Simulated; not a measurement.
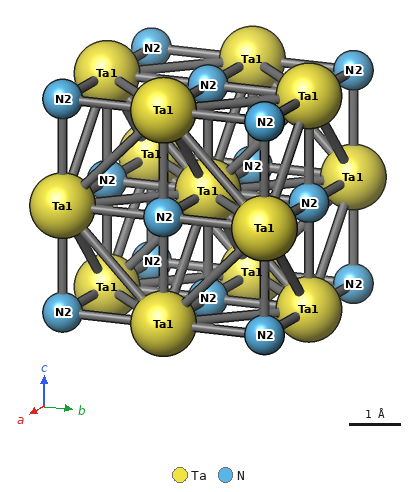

Fig. 1: The structure as given in the input (ball-and-stick view of the cell 4 times as large as that of the calculation, set on its symmetry axes, seen slightly off an axis; atoms are numbered from 1 in the order of the input). An atom can appear more than once, as a periodic image.

**Two runs on TaN**

System: TaN (Fm-3m, 2 atoms in the cell).
Method of the first run: DFT PBEsol+U, scalar-relativistic, plane waves, PAW, Ueff = 7 eV on Ta atom 1 d, spin-polarised.

The structure derives from an entry of the Crystallography Open Database. Text and figures count atoms from 1; the logs count them from 0 in places.

Input file, the first run:
```yaml
crystal:
  lattice:
    - [0.0, 2.17900131, 2.17900131]
    - [2.17900131, 0.0, 2.17900131]
    - [2.17900131, 2.17900131, 0.0]
  atoms:
    - { symbol: Ta, position: [0.5, 0.5, 0.5], spin: 2.0 }
    - { symbol: "N", position: [0.0, 0.0, 0.0] }
basis:
  ecutwfc: 420
  ecutrho_ratio: 4
kpoints:
  mp_grid: { grid: [7, 7, 7] }
hamiltonian:
  xc: pbesol
  hubbard:
    sites:
      - { site: 0, l: d, u_eff: 7.0, starting_ns: [{ spin: up, occupation_matrix: s0up }, { spin: down, occupation_matrix: s0down }] }
    double_counting: amf
    occupation_matrices:
      s0up:
        matrix:
          - [0.02, 0.0, 0.0, 0.0, 0.0]
          - [0.0, 0.02, 0.0, 0.0, 0.0]
          - [0.0, 0.0, 0.97, 0.0, 0.0]
          - [0.0, 0.0, 0.0, 0.97, 0.0]
          - [0.0, 0.0, 0.0, 0.0, 0.02]
      s0down:
        matrix:
          - [0.02, 0.0, 0.0, 0.0, 0.0]
          - [0.0, 0.02, 0.0, 0.0, 0.0]
          - [0.0, 0.0, 0.02, 0.0, 0.0]
          - [0.0, 0.0, 0.0, 0.02, 0.0]
          - [0.0, 0.0, 0.0, 0.0, 0.02]
    ns_hold: { iters: 5 }
scf:
  occupations: { method: gaussian, width: 0.05 }
  lower_state_search: "off"
  max_iter: 150
output:
  forces: true
  stress: true
  eigenvalues: true
  populations: true
  hubbard: { sites: [{ site: 0, l: d }] }
magnetization:
  spin_polarized: true
```

Launched with:
```bash
dft run input.yaml --threads 2 --pin off --max-ram 3072MiB --backend cpu --events-out ev --progress --plain --runs-dir out
```

Hardware: 2 threads of Arm Neoverse V2, 24 GiB of memory available, shared host.

Output, shortened to warnings, some set-up lines, iterations and results (the first run):
```
Warning: crystal.symmetry: narrowed to the stabiliser of the occupation matrices — unitary ops 48 → 8; lowered by the specified shell (site 0, l: d); largest admitted image defect 4.4e-16, smallest excluded 7.1e-1 — at a splitting's scale: the group the occupation matrices' own texture admits
WARN: hamiltonian.hubbard: on 1 of 2 specified blocks the occupation matrix of this SCF's result fails the test of the specified filling. At site 0 ↑ (sites count from 0 in the list of atoms of the cell that this SCF solves) the least filled combination of the orbitals specified full has occupation 0.294, and the fullest combination of the orbitals specified empty has occupation 0.429; the …
Basis set: ecut = 420 eV, 411 PW (Γ), exchange–correlation on 48×48×48 points (8 copies of the dense FFT grid, shifted against one another)
Symmetry: 8 space group operations
k-points: 64 of 343
Initial density: superposition of atomic densities (chi_scale 0.1, normalization cell, long waves kept (reshape's long-wave potential 0.00 eV rms))
[...]
SCF iter   1: F=—  HF=-10184.813006 eV  |F-HF|=—  |Δ(HF+E_count)|=         —  Δρ=8.62e-2 (↑8.62e-2 ↓7.68e-2)  dr2=6.74e-1  dr2_m=1.04e0  M=0.548 μB ∫|m|=0.728 μB  β_m=0.30  …
SCF iter   2: F=—  HF=-10184.890073 eV  |F-HF|=—  |Δ(HF+E_count)|=   7.71e-2  Δρ=5.80e-2 (↑5.80e-2 ↓5.68e-2)  dr2=1.60e-1  dr2_m=5.36e-1  M=0.508 μB ∫|m|=0.731 μB  β_m=0.30  …
SCF iter   3: F=—  HF=-10184.992019 eV  |F-HF|=—  |Δ(HF+E_count)|=   1.02e-1  Δρ=4.15e-2 (↑4.15e-2 ↓4.05e-2)  dr2=3.37e-2  dr2_m=2.99e-1  M=0.414 μB ∫|m|=0.717 μB  β_m=0.30  …
SCF iter   4: F=—  HF=-10185.061788 eV  |F-HF|=—  |Δ(HF+E_count)|=   6.98e-2  Δρ=2.90e-2 (↑2.90e-2 ↓2.86e-2)  dr2=2.34e-3  dr2_m=1.55e-1  M=0.384 μB ∫|m|=0.708 μB  β_m=0.30  …
SCF iter   5: F=—  HF=-10185.098524 eV  |F-HF|=—  |Δ(HF+E_count)|=   3.67e-2  Δρ=2.07e-2 (↑2.07e-2 ↓2.06e-2)  dr2=3.49e-4  dr2_m=8.08e-2  M=0.369 μB ∫|m|=0.708 μB  β_m=0.30  …
[... 17 lines ...]
SCF iter  23: F=-10187.231913 eV  HF=-10187.231913 eV  |F-HF|=4.55e-8  |Δ(HF+E_count)|=   8.19e-8  Δρ=1.09e-5 (↑8.76e-6 ↓1.09e-5)  dr2=1.23e-8  dr2_m=1.45e-8  M=-0.012 μB …
SCF iter  24: F=-10187.231913 eV  HF=-10187.231913 eV  |F-HF|=1.35e-9  |Δ(HF+E_count)|=   1.02e-7  Δρ=2.03e-6 (↑1.55e-6 ↓2.03e-6)  dr2=4.12e-10  dr2_m=4.97e-10  M=-0.012 μB …
SCF iter  25: F=-10187.231913 eV  HF=-10187.231913 eV  |F-HF|=7.95e-10  |Δ(HF+E_count)|=   2.27e-9  Δρ=1.28e-6 (↑1.14e-6 ↓1.28e-6)  dr2=7.16e-11  dr2_m=2.57e-10  M=-0.012 μB …
SCF iter  26: F=-10187.231913 eV  HF=-10187.231913 eV  |F-HF|=3.64e-11  |Δ(HF+E_count)|=   2.06e-9  Δρ=3.01e-7 (↑2.50e-7 ↓3.01e-7)  dr2=3.87e-12  dr2_m=1.34e-11  M=-0.012 μB …
SCF 1 converged in 26 iterations: F = -10187.231913 eV  dr2 = 3.87e-12
SCF converged after 26 iterations
Magnetization: -0.0122 μB (8.9939 up, 9.0061 down)
Absolute magnetization: 0.0926 μB (∫|ρ↑−ρ↓|, with the PAW one-centre terms)
Spin contamination: 0.0688 ħ² per cell (⟨S²⟩ above its minimum at these occupations)
Per-site moments (μB) at R_I (Å): [(-0.005337929112753534, 0.898838040375), (-0.0012185365681858682, 0.898838040375)]
Free energy (F): -10187.231913 eV
Harris-Foulkes:  -10187.231913 eV  (|F-HF|=3.64e-11)
Internal energy: -10187.231367 eV  (E = F + TS)
E sigma→0 (E₀):  -10187.231640 eV
Entropy (-TS):   -0.000546 eV (-0.273 meV/atom)
Fermi energy:    21.855702 eV
--- Per-component energies (eV) ---
  E_band       = -36.738377
  E_kinetic    = 502.647777
  E_local      = -566.171749  (includes V_loc(G=0)·N_el)
  E_nonlocal   = 63.207162
  E_hartree    = 191.067722
  E_xc         = -278.756385
  E_vxc        = -282.808662  (∫ρ·V_xc dr)
  E_hubbard    = -0.203321  (on-site DFT+U / exact-exchange correction)
  E_vhub       = -0.406641  (the Hubbard potential's part of the band-sum identity)
  E_paw        = -8395.745031  (= ΣΔE_a)
  E_vpaw       = -135.341953  (= ΣTr[D̂ρ^β])
  E_aug_tail   = 0.000235  (compensation charges beyond the density's cutoff)
  E_ewald      = -1703.519524
  E_core_change = 0.241745  (= ΣΔE_core)
  E_smearing   = -0.000546  (= −TS)
  E_closure    = -0.000000  (closes the sum)
  Σ components = -10187.231913   (vs F -10187.231913, Δ=0.00e0)
DFT+U double counting: amf (around mean field; hamiltonian.hubbard.double_counting)
--- Specified on-site occupations, and those of the state reported ---
  electrons in the specified blocks: 2.1000 specified, 3.8334 found
  site 0 (l=d) ↑: largest change of an orbital's occupation 0.6762; electrons 2.0000 specified, 1.9113 found; spectral distance 0.9190
  site 0 (l=d) ↓: largest change of an orbital's occupation 0.4552; electrons 0.1000 specified, 1.9221 found; spectral distance 0.8329
--- Forces (eV/Å), atoms counted from 1 ---
  atom   1  Ta     0.00000000     0.00000000     0.00000000
  atom   2  N      0.00000000     0.00000000     0.00000000
  max |Σ_I F_I| component: 6.31e-30 eV/Å
--- Stress (GPa, compression-positive) ---
        5.699934       0.000000       0.000000
        0.000000       6.296722       0.000000
        0.000000       0.000000       5.514138
  P = ⅓ Tr σ = 5.8369 GPa (58.369 kbar)
Occupation matrices written to [file]
--- Löwdin populations: 2 sites ---
  site symbol       q [e]    m [muB]
     0     Ta     12.2271    -0.0109
     1      N      5.6956    -0.0011
  spilling = 0.004295 (of n_electrons = 18.000000)
--- Occupation matrices: 1 shell (run DFT+U table (all-electron-ortho-atomic); ε = 5.01e-4) ---
  Ta0 d_5D: site group Oh (m-3m)
[...]
```

The input of the second run differs as follows (lines with − go, lines with + come):
```diff
-    - { symbol: Ta, position: [0.5, 0.5, 0.5], spin: 2.0 }
+    - { symbol: Ta, position: [0.5, 0.5, 0.5], spin: 0.3 }
-          - [0.0, 0.0, 0.97, 0.0, 0.0]
+          - [0.0, 0.0, 0.02, 0.0, 0.0]
-          - [0.0, 0.02, 0.0, 0.0, 0.0]
-          - [0.0, 0.0, 0.02, 0.0, 0.0]
+          - [0.0, 0.495, 0.475, 0.0, 0.0]
+          - [0.0, 0.475, 0.495, 0.0, 0.0]
-    ns_hold: { iters: 5 }
+    ns_hold: { iters: 12 }
```

How does the second run compare with the first run?

With the same functional and potentials, the second run lies 22.3 meV per atom lower. The pressure goes from 5.84 to 15.29 GPa. On the same kind of shared host the second run took about 1.8 times as long.

Output, shortened to warnings, some set-up lines, iterations and results (the second run):
```
Warning: crystal.symmetry: narrowed to the stabiliser of the occupation matrices — unitary ops 48 → 8; lowered by the specified shell (site 0, l: d); largest admitted image defect 8.9e-16, smallest excluded 7.1e-1 — at a splitting's scale: the group the occupation matrices' own texture admits
WARN: the net moment that the starting moments add up to was not kept: the SCF closed with a net magnetisation of 6.6e-5 μB in size, at most 0.1 of the 0.3 μB that the starting moments add up to as vectors. Its absolute magnetisation is 5.7e-1 μB, where they sum to 0.3 μB in size (1 site): that figure counts also what cancels out within the cell. The system's net moment may be that small; this …
WARN: hamiltonian.hubbard: on 2 of 2 specified blocks the occupation matrix of this SCF's result fails the test of the specified filling. At site 0 ↑ (sites count from 0 in the list of atoms of the cell that this SCF solves) the least filled combination of the orbitals specified full has occupation 0.298, and the fullest combination of the orbitals specified empty has occupation 0.686; the …
Basis set: ecut = 420 eV, 411 PW (Γ), exchange–correlation on 48×48×48 points (8 copies of the dense FFT grid, shifted against one another)
Symmetry: 8 space group operations
k-points: 64 of 343
Initial density: superposition of atomic densities (chi_scale 0.1, normalization cell, long waves kept (reshape's long-wave potential 0.00 eV rms))
[...]
SCF iter   1: F=—  HF=-10184.831308 eV  |F-HF|=—  |Δ(HF+E_count)|=         —  Δρ=6.14e-2 (↑3.66e-2 ↓6.14e-2)  dr2=7.28e-1  dr2_m=2.54e-1  M=-0.348 μB ∫|m|=0.774 μB  β_m=0.30  …
SCF iter   2: F=—  HF=-10184.842036 eV  |F-HF|=—  |Δ(HF+E_count)|=   1.07e-2  Δρ=4.36e-2 (↑2.83e-2 ↓4.36e-2)  dr2=2.86e-1  dr2_m=1.46e-1  M=-0.426 μB ∫|m|=0.814 μB  β_m=0.30  …
SCF iter   3: F=—  HF=-10184.852517 eV  |F-HF|=—  |Δ(HF+E_count)|=   1.05e-2  Δρ=2.40e-2 (↑2.10e-2 ↓2.40e-2)  dr2=3.07e-2  dr2_m=8.09e-2  M=-0.463 μB ∫|m|=0.840 μB  β_m=0.30  …
SCF iter   4: F=—  HF=-10184.879037 eV  |F-HF|=—  |Δ(HF+E_count)|=   2.65e-2  Δρ=1.65e-2 (↑1.65e-2 ↓1.46e-2)  dr2=1.22e-3  dr2_m=4.53e-2  M=-0.487 μB ∫|m|=0.863 μB  β_m=1.00  …
SCF iter   5: F=—  HF=-10184.916562 eV  |F-HF|=—  |Δ(HF+E_count)|=   3.75e-2  Δρ=3.01e-3 (↑3.01e-3 ↓2.65e-3)  dr2=6.35e-4  dr2_m=1.23e-3  M=-0.549 μB ∫|m|=0.912 μB  β_m=1.00  …
[... 35 lines ...]
SCF iter  41: F=—  HF=-10187.276586 eV  |F-HF|=—  |Δ(HF+E_count)|=   4.07e-6  Δρ=2.20e-5 (↑1.64e-5 ↓2.20e-5)  dr2=3.08e-8  dr2_m=5.11e-8  M=-0.004 μB ∫|m|=0.568 μB  β_m=0.80  …
SCF iter  42: F=-10187.276588 eV  HF=-10187.276588 eV  |F-HF|=1.02e-8  |Δ(HF+E_count)|=   1.83e-6  Δρ=9.82e-6 (↑5.90e-6 ↓9.82e-6)  dr2=1.08e-8  dr2_m=6.97e-9  M=-0.001 μB …
SCF iter  43: F=-10187.276588 eV  HF=-10187.276588 eV  |F-HF|=1.55e-9  |Δ(HF+E_count)|=   1.23e-7  Δρ=2.97e-6 (↑2.30e-6 ↓2.97e-6)  dr2=6.10e-10  dr2_m=9.94e-10  M=-0.000 μB …
SCF iter  44: F=-10187.276588 eV  HF=-10187.276588 eV  |F-HF|=9.64e-11  |Δ(HF+E_count)|=   3.23e-9  Δρ=7.25e-7 (↑6.73e-7 ↓7.25e-7)  dr2=2.02e-10  dr2_m=1.61e-11  M=0.000 μB …
SCF 1 converged in 44 iterations: F = -10187.276588 eV  dr2 = 2.02e-10
SCF converged after 44 iterations
Magnetization: 0.0001 μB (9.0000 up, 9.0000 down)
Absolute magnetization: 0.5835 μB (∫|ρ↑−ρ↓|, with the PAW one-centre terms)
Spin contamination: 0.3968 ħ² per cell (⟨S²⟩ above its minimum at these occupations)
Per-site moments (μB) at R_I (Å): [(2.830988593233002e-5, 0.898838040375), (1.808321808030357e-5, 0.898838040375)]
Free energy (F): -10187.276588 eV
Harris-Foulkes:  -10187.276588 eV  (|F-HF|=9.64e-11)
Internal energy: -10187.275969 eV  (E = F + TS)
E sigma→0 (E₀):  -10187.276278 eV
Entropy (-TS):   -0.000619 eV (-0.310 meV/atom)
Fermi energy:    21.563412 eV
--- Per-component energies (eV) ---
  E_band       = -36.236198
  E_kinetic    = 504.600153
  E_local      = -568.450460  (includes V_loc(G=0)·N_el)
  E_nonlocal   = 63.402840
  E_hartree    = 192.348503
  E_xc         = -279.012550
  E_vxc        = -283.118664  (∫ρ·V_xc dr)
  E_hubbard    = -0.932226  (on-site DFT+U / exact-exchange correction)
  E_vhub       = -1.864453  (the Hubbard potential's part of the band-sum identity)
  E_paw        = -8395.954686  (= ΣΔE_a)
  E_vpaw       = -135.502985  (= ΣTr[D̂ρ^β])
  E_aug_tail   = 0.000236  (compensation charges beyond the density's cutoff)
  E_ewald      = -1703.519524
  E_core_change = 0.241745  (= ΣΔE_core)
  E_smearing   = -0.000619  (= −TS)
  E_closure    = 0.000000  (closes the sum)
  Σ components = -10187.276588   (vs F -10187.276588, Δ=0.00e0)
DFT+U double counting: amf (around mean field; hamiltonian.hubbard.double_counting)
--- Specified on-site occupations, and those of the state reported ---
  electrons in the specified blocks: 2.1000 specified, 3.8146 found
  site 0 (l=d) ↑: largest change of an orbital's occupation 0.6722; electrons 1.0500 specified, 1.9073 found; spectral distance 0.6512
  site 0 (l=d) ↓: largest change of an orbital's occupation 0.3875; electrons 1.0500 specified, 1.9073 found; spectral distance 0.6512
--- Forces (eV/Å), atoms counted from 1 ---
  atom   1  Ta     0.00000000     0.00000000     0.00000000
  atom   2  N     -0.00000000    -0.00000000     0.00000000
  max |Σ_I F_I| component: 2.37e-29 eV/Å
--- Stress (GPa, compression-positive) ---
        9.925704       0.001198       0.000000
        0.001198       9.925704       0.000000
        0.000000       0.000000      26.024384
  P = ⅓ Tr σ = 15.2919 GPa (152.919 kbar)
Occupation matrices written to [file]
--- Löwdin populations: 2 sites ---
  site symbol       q [e]    m [muB]
     0     Ta     12.2098     0.0000
     1      N      5.7140     0.0000
  spilling = 0.004232 (of n_electrons = 18.000000)
--- Occupation matrices: 1 shell (run DFT+U table (all-electron-ortho-atomic); ε = 5.18e-4) ---
  Ta0 d_5D: site group Oh (m-3m)
[...]
```

The two runs side by side:

```csv
quantity,the first run,the second run
outcome,converged,converged
free energy per atom (eV),−5093.6160,−5093.6383
gap on the mesh (eV),0.00,0.00
net moment of the cell (μB),−0.01,0.00
absolute moment of the cell (μB),0.09,0.58
pressure (GPa),5.84,15.29
largest force (eV/Å),0.000,0.000
SCF iterations,26,–
irreducible k-points,64,64
plane waves at Γ,411,411
wall time (shared host),4 s,7.2 s
```

For both runs: Warnings: the typed occupations were not kept; the occupation matrices lower the symmetry. Spin–orbit coupling is left out, which matters for Ta. For the first run: The cell is under a pressure of 5.8 GPa at this level, so it is not at its volume of zero pressure.
